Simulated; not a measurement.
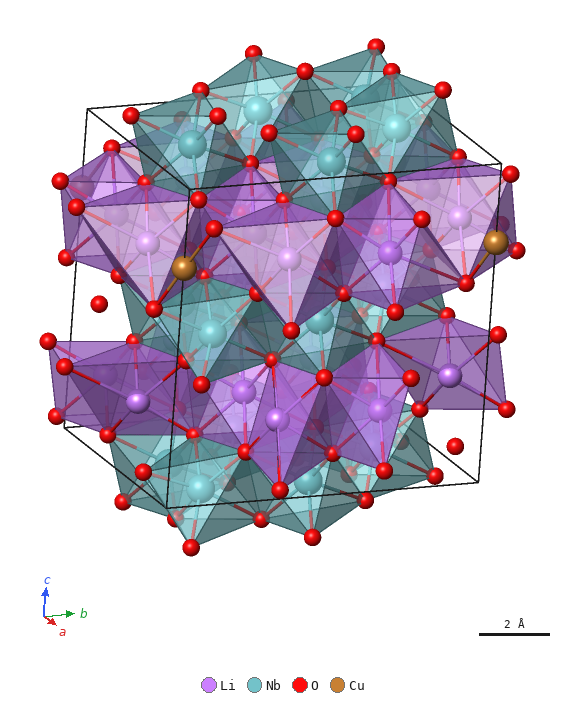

**Figure 1.** The structure as given in the input (polyhedral view of the cell of the calculation, seen slightly off an axis; polyhedra are completed across the faces of the cell). An atom can appear more than once, as a periodic image.

## Single-point calculation, with input and output: Li12Nb12CuO36 (part 1 of 3)

System: Li12Nb12CuO36 (defect cell, 61 atoms in the cell).
Method: DFT PBE, scalar-relativistic, plane waves, PAW, spin-polarised.

The structure derives from a Materials Project entry.

**Output**
```
Engine: dft, aarch64-unknown-linux-gnu
Pseudopotentials: kind: paw
Pseudopotential: Li, paw, valence charge 3, recommended cutoff 420 eV (normal), Li.paw
Pseudopotential: Nb, paw, valence charge 13, recommended cutoff 420 eV (normal), Nb.paw
Pseudopotential: O, paw, valence charge 6, recommended cutoff 420 eV (normal), O.paw
Pseudopotential: Cu, paw, valence charge 19, recommended cutoff 420 eV (normal), Cu.paw
Functional definition: PBE
  parameter kappa = 0.804
  parameter beta = 0.06672455060314922
  exchange = pbe_x(kappa = kappa, mu = beta*pi^2/3)
  correlation = pbe_c(beta = beta)
Crystal: 61 atoms, lattice volume = 750.083 Å³
Basis set: ecut = 420 eV, 14683 PW (Γ), exchange–correlation on 128×128×144 points (8 copies of the dense FFT grid, shifted against one another)
Bands: 276, of which v1, the nominal top of the filled ones, is band 214 counted from 1 (213 counted from 0)
Symmetry: 1 space group operations
Space group: P1 (ITA 1), of the structure as read, at distance tolerance 9.1e-5 Å
Magnetic group: BNS 1.1 (UNI 1), of the structure as read, at distance tolerance 9.1e-5 Å
k-points: 4
Non-local potential: Li, projectors of the file, l = 0: 3, l = 1: 2, l = 2: 1
Non-local potential: Nb, projectors of the file, l = 0: 3, l = 1: 2, l = 2: 2, l = 3: 1
Non-local potential: O, projectors of the file, l = 0: 2, l = 1: 2, l = 2: 1
Non-local potential: Cu, projectors of the file, l = 0: 3, l = 1: 2, l = 2: 3, l = 3: 1
PAW form: soft (Blöchl's): semilocal exchange-correlation on the pseudo side does not see the compensation charge
PAW one-centre angular grid: Li, 110 points (default); XC on 64 Gauss nodes
PAW one-centre angular grid: Nb, 590 points (default); XC on 64 Gauss nodes
PAW one-centre angular grid: O, 110 points (default); XC on 64 Gauss nodes
PAW one-centre angular grid: Cu, 590 points (default); XC on 64 Gauss nodes
Initial density: superposition of atomic densities (chi_scale 0.1, normalization cell, long waves kept (reshape's long-wave potential 0.37 eV rms))
Starting moments: Σ|m| = 1.24 μB on 9 of 61 sites
Initial wavefunctions: pseudopotential atomic-orbital guess
Functional: x = pbe(κ = 0.804, μ = 0.2195149727645171), c = pbe(β = 0.06672455060314922)
SCF iter   1: F=—  HF=-84198.856729 eV  |F-HF|=—  |Δ(HF+E_count)|=         —  Δρ=4.29e-2 (↑4.28e-2 ↓4.29e-2)  dr2=5.74e1  dr2_m=1.92e-1  M=1.000 μB ∫|m|=1.125 μB  β_m=0.30  ethr=3.10e-3  ⟨swp⟩=6.1  Hψ=7940  notcnv=0  defer=39
Mixer restart at iter 1: flushing history
preconditioner: auto → Kerker (q_TF=auto, 2.484 Å⁻¹)  [metal: Δε(μ)=0.005 eV  Ē_g=11.951 eV  σ=0.050 eV  W_gap=0.06  n_scr=194 (ndim 8)  ℏωp=23.4 eV  f_vac=0.033  D(μ)=17.98/eV (n_scr^D=104)]
spin=Collinear: Kerker preconditioning applied to the charge; magnetization (m = ρ↑ − ρ↓) channel mixes plain (no charge-response kernel on spin).
SCF iter   2: F=—  HF=-84193.812463 eV  |F-HF|=—  |Δ(HF+E_count)|=    5.04e0  Δρ=2.42e-2 (↑2.32e-2 ↓2.42e-2)  dr2=1.95e1  dr2_m=8.53e-2  M=0.980 μB ∫|m|=1.090 μB  β_m=0.43  ethr=3.10e-3  ⟨swp⟩=2.0  Hψ=4346  notcnv=0  defer=406
SCF iter   3: F=—  HF=-84196.413798 eV  |F-HF|=—  |Δ(HF+E_count)|=    2.60e0  Δρ=1.29e-2 (↑1.29e-2 ↓1.29e-2)  dr2=7.88e0  dr2_m=3.25e-2  M=0.401 μB ∫|m|=0.496 μB  β_m=0.59  ethr=3.10e-3  ⟨swp⟩=2.0  Hψ=2928  notcnv=0  defer=396
SCF iter   4: F=—  HF=-84197.726589 eV  |F-HF|=—  |Δ(HF+E_count)|=    1.31e0  Δρ=9.51e-3 (↑9.50e-3 ↓9.51e-3)  dr2=3.78e0  dr2_m=1.82e-3  M=0.486 μB ∫|m|=0.545 μB  β_m=0.63  ethr=1.85e-3  ⟨swp⟩=2.0  Hψ=3220  notcnv=0  defer=396
SCF iter   5: F=—  HF=-84197.276508 eV  |F-HF|=—  |Δ(HF+E_count)|=   4.50e-1  Δρ=5.97e-3 (↑5.97e-3 ↓5.77e-3)  dr2=2.11e0  dr2_m=3.12e-3  M=0.569 μB ∫|m|=0.612 μB  β_m=0.61  ethr=8.84e-4  ⟨swp⟩=3.0  Hψ=4467  notcnv=0  defer=348
SCF iter   6: F=—  HF=-84197.067465 eV  |F-HF|=—  |Δ(HF+E_count)|=   2.09e-1  Δρ=2.94e-3 (↑2.94e-3 ↓2.44e-3)  dr2=7.80e-1  dr2_m=4.80e-3  M=0.788 μB ∫|m|=0.857 μB  β_m=0.80  ethr=4.95e-4  ⟨swp⟩=2.0  Hψ=4398  notcnv=0  defer=352
SCF iter   7: F=—  HF=-84197.126892 eV  |F-HF|=—  |Δ(HF+E_count)|=   5.94e-2  Δρ=3.38e-3 (↑3.38e-3 ↓2.97e-3)  dr2=4.66e-1  dr2_m=4.12e-3  M=0.961 μB ∫|m|=1.091 μB  β_m=0.76  ethr=1.83e-4  ⟨swp⟩=2.0  Hψ=4392  notcnv=0  defer=352
SCF iter   8: F=—  HF=-84197.085210 eV  |F-HF|=—  |Δ(HF+E_count)|=   4.17e-2  Δρ=1.47e-3 (↑1.47e-3 ↓1.44e-3)  dr2=1.00e-1  dr2_m=3.43e-4  M=0.989 μB ∫|m|=1.155 μB  β_m=0.82  ethr=1.09e-4  ⟨swp⟩=2.5  Hψ=2869  notcnv=0  defer=352
preconditioner: auto → Resta (q_TF=auto, 2.484 Å⁻¹)  ε∞=5.4  [insulator: Δε(μ)=0.055 eV  Ē_g=11.218 eV  σ=0.050 eV  W_gap=0.56  n_scr=194 (ndim 8)  ℏωp=23.4 eV  f_vac=0.132  D(μ)=12.79/eV (n_scr^D=72)  ε∞_Penn≈5.4]
spin=Collinear: Resta preconditioning applied to the charge; magnetization (m = ρ↑ − ρ↓) channel mixes plain (no charge-response kernel on spin).
SCF iter   9: F=—  HF=-84197.085557 eV  |F-HF|=—  |Δ(HF+E_count)|=   3.47e-4  Δρ=1.03e-3 (↑1.03e-3 ↓8.53e-4)  dr2=2.66e-2  dr2_m=5.47e-4  M=0.988 μB ∫|m|=1.160 μB  β_m=0.76  ethr=2.35e-5  ⟨swp⟩=2.0  Hψ=3228  notcnv=0  defer=352
SCF iter  10: F=—  HF=-84197.085605 eV  |F-HF|=—  |Δ(HF+E_count)|=   4.85e-5  Δρ=5.39e-4 (↑5.39e-4 ↓4.66e-4)  dr2=7.94e-3  dr2_m=1.71e-4  M=0.987 μB ∫|m|=1.154 μB  β_m=0.77  ethr=6.22e-6  ⟨swp⟩=2.0  Hψ=3205  notcnv=0  defer=352
SCF iter  11: F=—  HF=-84197.086849 eV  |F-HF|=—  |Δ(HF+E_count)|=   1.24e-3  Δρ=4.29e-4 (↑4.29e-4 ↓3.42e-4)  dr2=5.88e-3  dr2_m=8.25e-5  M=0.988 μB ∫|m|=1.153 μB  β_m=0.64  ethr=1.86e-6  ⟨swp⟩=2.0  Hψ=3116  notcnv=0  defer=353
SCF iter  12: F=—  HF=-84197.086376 eV  |F-HF|=—  |Δ(HF+E_count)|=   4.72e-4  Δρ=1.69e-4 (↑1.69e-4 ↓8.23e-5)  dr2=9.95e-4  dr2_m=3.52e-5  M=0.986 μB ∫|m|=1.148 μB  β_m=0.62  ethr=1.38e-6  ⟨swp⟩=2.9  Hψ=3291  notcnv=0  defer=352
SCF iter  13: F=—  HF=-84197.086507 eV  |F-HF|=—  |Δ(HF+E_count)|=   1.30e-4  Δρ=1.13e-4 (↑1.13e-4 ↓5.66e-5)  dr2=4.67e-4  dr2_m=1.46e-5  M=0.986 μB ∫|m|=1.148 μB  β_m=0.60  ethr=2.33e-7  ⟨swp⟩=1.0  Hψ=2208  notcnv=0  defer=352
SCF iter  14: F=—  HF=-84197.086554 eV  |F-HF|=—  |Δ(HF+E_count)|=   4.76e-5  Δρ=4.46e-5 (↑4.46e-5 ↓3.52e-5)  dr2=7.03e-5  dr2_m=1.04e-6  M=0.986 μB ∫|m|=1.149 μB  β_m=0.67  ethr=1.09e-7  ⟨swp⟩=1.0  Hψ=2208  notcnv=0  defer=352
SCF iter  15: F=—  HF=-84197.086489 eV  |F-HF|=—  |Δ(HF+E_count)|=   6.53e-5  Δρ=2.35e-5 (↑2.35e-5 ↓2.10e-5)  dr2=2.41e-5  dr2_m=2.22e-7  M=0.986 μB ∫|m|=1.148 μB  β_m=0.68  ethr=1.65e-8  ⟨swp⟩=2.0  Hψ=3114  notcnv=0  defer=352
SCF iter  16: F=—  HF=-84197.086497 eV  |F-HF|=—  |Δ(HF+E_count)|=   8.23e-6  Δρ=1.50e-5 (↑1.50e-5 ↓1.33e-5)  dr2=6.54e-6  dr2_m=6.70e-8  M=0.986 μB ∫|m|=1.148 μB  β_m=0.62  ethr=5.65e-9  ⟨swp⟩=2.0  Hψ=3114  notcnv=0  defer=352
SCF iter  17: F=—  HF=-84197.086498 eV  |F-HF|=—  |Δ(HF+E_count)|=   1.17e-6  Δρ=1.10e-5 (↑1.10e-5 ↓1.07e-5)  dr2=3.17e-6  dr2_m=4.88e-9  M=0.986 μB ∫|m|=1.148 μB  β_m=0.55  ethr=1.53e-9  ⟨swp⟩=2.0  Hψ=3912  notcnv=0  defer=352
SCF iter  18: F=—  HF=-84197.086499 eV  |F-HF|=—  |Δ(HF+E_count)|=   2.80e-7  Δρ=6.00e-6 (↑6.00e-6 ↓5.75e-6)  dr2=1.11e-6  dr2_m=4.42e-9  M=0.986 μB ∫|m|=1.148 μB  β_m=0.55  ethr=7.42e-10  ⟨swp⟩=2.0  Hψ=3912  notcnv=0  defer=352
SCF iter  19: F=—  HF=-84197.086499 eV  |F-HF|=—  |Δ(HF+E_count)|=   2.97e-7  Δρ=3.98e-6 (↑3.98e-6 ↓3.26e-6)  dr2=4.87e-7  dr2_m=6.51e-9  M=0.986 μB ∫|m|=1.148 μB  β_m=0.51  ethr=2.60e-10  ⟨swp⟩=2.0  Hψ=2854  notcnv=0  defer=352
SCF iter  20: F=—  HF=-84197.086499 eV  |F-HF|=—  |Δ(HF+E_count)|=   9.87e-8  Δρ=1.38e-6 (↑1.38e-6 ↓1.16e-6)  dr2=6.38e-8  dr2_m=1.17e-9  M=0.986 μB ∫|m|=1.148 μB  β_m=0.52  ethr=1.14e-10  ⟨swp⟩=2.0  Hψ=3020  notcnv=0  defer=352
SCF iter  21: F=-84197.086499 eV  HF=-84197.086499 eV  |F-HF|=9.30e-9  |Δ(HF+E_count)|=   3.19e-8  Δρ=7.71e-7 (↑7.71e-7 ↓7.23e-7)  dr2=2.00e-8  dr2_m=1.13e-10  M=0.986 μB ∫|m|=1.148 μB  ethr=1.49e-11  ⟨swp⟩=9.1  Hψ=9170  notcnv=0
SCF 1 converged in 21 iterations: F = -84197.086499 eV  dr2 = 2.00e-8
  greatest PAW one-centre occupation: 1.000 electrons in one spin orbital (limit 2), on the Cu atom at site 60 (counted from 0), in its partial waves of l = 0
```

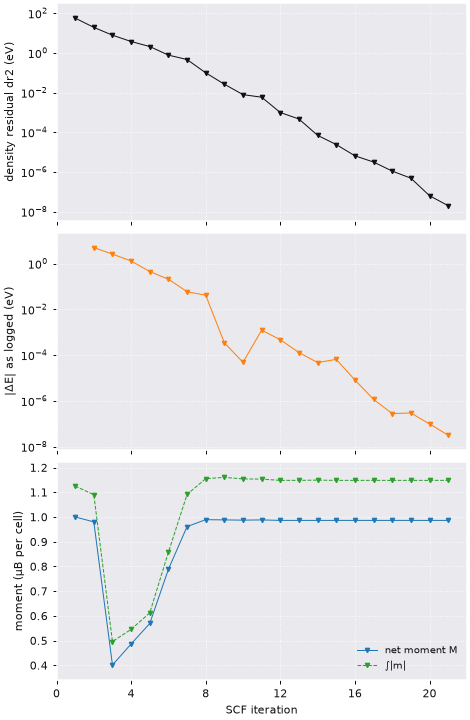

**Figure 2.** Convergence of the self-consistent field: density residual dr2, size of the energy change and magnetic moment against the SCF iteration. The residual falls at every step. The net moment starts and ends at 1.0 μB per cell, with excursions between 0.4 and 1.0 on the way.

```
SCF converged after 21 iterations
Magnetization: 0.9861 μB (213.9931 up, 213.0069 down)
Absolute magnetization: 1.1510 μB (∫|ρ↑−ρ↓|, with the PAW one-centre terms)
Spin contamination: 0.0030 ħ² per cell (⟨S²⟩ above its minimum at these occupations)
Per-site moments (μB) at R_I (Å): [(9.953061920853638e-5, 0.8426569258889832), (3.967015196525258e-5, 0.8311872135160495), (0.00015575166440525857, 0.8279443440122932), (0.00028552615586519415, 0.8250218064636494), (0.0001408787728148706, 0.828216996492278), (0.0002657464345540019, 0.8253770226357506), (6.05782475000753e-5, 0.8359394786930362), (7.525664814561324e-5, 0.8341659144278757), (9.42464500648452e-5, 0.8249300823104192), (0.0003828359832952274, 0.8287340723418438), (8.40318120088613e-5, 0.8244193805392163), (0.0003664804525356648, 0.8293052672170558), (0.023727679041795274, 0.8015371463571928), (0.02347953371836577, 0.8007448862672046), (0.059966869733886034, 0.8087039100537766), (0.046162347837449436, 0.8092996140958377), (0.04460657790780527, 0.8094953642809052), (0.05839802060184724, 0.8092104941097404), (0.02174655201544968, 0.8036317042295098), (0.021706714215154944, 0.8041851948270595), (0.06148396509866718, 0.8061016576083582), (0.045021024341571576, 0.8110002938538589), (0.04341168023667919, 0.8106019511905497), (0.058841507235472656, 0.805099430139517), (-0.0036762269740430696, 0.8196052352170522), (-0.006144761231512839, 0.819650664502829), (-0.005571263179719605, 0.8169909827827486), (-0.003988826041079467, 0.817433016579359), (-0.0006675697688271239, 0.8150550077763221), (-0.00026061114611048916, 0.7875739650292989), (-0.0007125633011064549, 0.8156588978219838), (-0.00020643763613850476, 0.7873992310711134), (-0.0058047549788373355, 0.8179330873887647), (-0.004193520093002006, 0.816225414755467), (-0.0035480972534178584, 0.8202055740018821), (-0.005926347822437875, 0.8188111293741563), (-0.0009736944764688605, 0.8041851948270595), (-0.0011041983448343506, 0.8215224627025065), (0.0012163428541593602, 0.8110002938538589), (0.003961540528746211, 0.8061016576083582), (-0.0006335530641652316, 0.8173736422653743), (0.0023247801174860745, 0.8124702605221285), (-0.0005141197342006189, 0.8185979763869717), (0.0023913085308208386, 0.8121869784120538), (0.0011410050161900747, 0.8106019511905497), (0.003756949440703217, 0.805099430139517), (-0.000989302668151389, 0.8036317042295098), (-0.0012070125022420235, 0.8203928646661427), (0.00044866314378958963, 0.8238939465261337), (0.0019199815137818125, 0.814636004337592), (0.0016934594427464229, 0.8094953642809052), (0.0024810338030922504, 0.8092104941097404), (-0.0005057999737060699, 0.8015371463571928), (-0.0014206665129878743, 0.826302768565278), (-0.0005862077801573726, 0.8007448862672046), (-0.0013983141760103802, 0.8251613131376018), (0.001779225776010196, 0.8092996140958377), (0.0025745917832637735, 0.8087039100537766), (0.00025465337096192495, 0.8245526390721906), (0.0017676841378508794, 0.8140629833396535), (-0.002374693282498793, 0.7873992310711134)]
Free energy (F): -84197.086499 eV
Harris-Foulkes:  -84197.086499 eV  (|F-HF|=9.30e-9)
Internal energy: -84197.069779 eV  (E = F + TS)
E sigma→0 (E₀):  -84197.078139 eV
Entropy (-TS):   -0.016720 eV (-0.274 meV/atom)
Fermi energy:    9.179679 eV
--- Per-component energies (eV) ---
  E_band       = -4360.279018
  E_kinetic    = 11600.237064
  E_local      = -39085.920058  (includes V_loc(G=0)·N_el)
  E_nonlocal   = 3103.252653
  E_hartree    = 14715.164979
  E_xc         = -4991.360329
  E_vxc        = -6237.243450  (∫ρ·V_xc dr)
  E_paw        = -44473.412429  (= ΣΔE_a)
  E_vpaw       = -3171.021235  (= ΣTr[D̂ρ^β])
  E_aug_tail   = 0.088413  (compensation charges beyond the density's cutoff)
  E_ewald      = -25065.120070
  E_smearing   = -0.016720  (= −TS)
  E_closure    = 0.000000  (closes the sum)
  Σ components = -84197.086499   (vs F -84197.086499, Δ=0.00e0)
```

Cost: the run behind this (61 atoms in its input) needed 3.4 min on 8 threads of Arm Neoverse N1, with a peak memory of 6.1 GiB. The command was `dft run input.yaml --threads 8 --pin off --max-ram 16384MiB --backend cpu --events-out ev --progress --plain --runs-dir out`. The host was shared, and the program was a development build.
